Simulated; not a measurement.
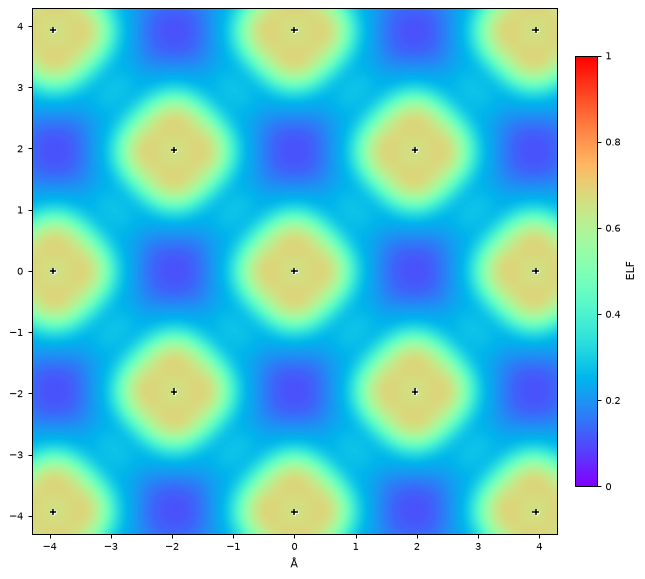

The electron localisation function on a plane through atoms (crosses mark nuclei in the plane).

Theory: DFT r2SCAN, scalar-relativistic, plane waves, PAW.

Candidates:
A. Pt, a = 3.94 Å, b = 3.94 Å, c = 3.94 Å, α = 90.00°, β = 90.00°, γ = 90.00°. Space group Fm-3m.
B. ZnCu2SnSe4, a = 5.69 Å, b = 5.69 Å, c = 11.42 Å, α = 90.00°, β = 90.00°, γ = 90.00°. Space group I-42m; computed without spin polarisation.
C. PdPt (interface cell), a = 2.79 Å, b = 2.79 Å, c = 22.18 Å, α = 90.00°, β = 59.79°, γ = 120.00°. 

Which candidate gave the map?

Candidate A: Pt on the (010) plane of the conventional cell, which holds Pt. Pt–Pt (2.79 Å): the ELF is about 0.30 at the midpoint (no shared electron pair shows on this line).

Timing: 3 timed runs behind this (r2SCAN cell relaxation) needed 14 s to 5 min of wall time each, on 2 threads of AMD EPYC 7R43 (Zen 3) or Intel Xeon Platinum 8488C (Sapphire Rapids). The hosts were shared with other jobs. The program was a development build.
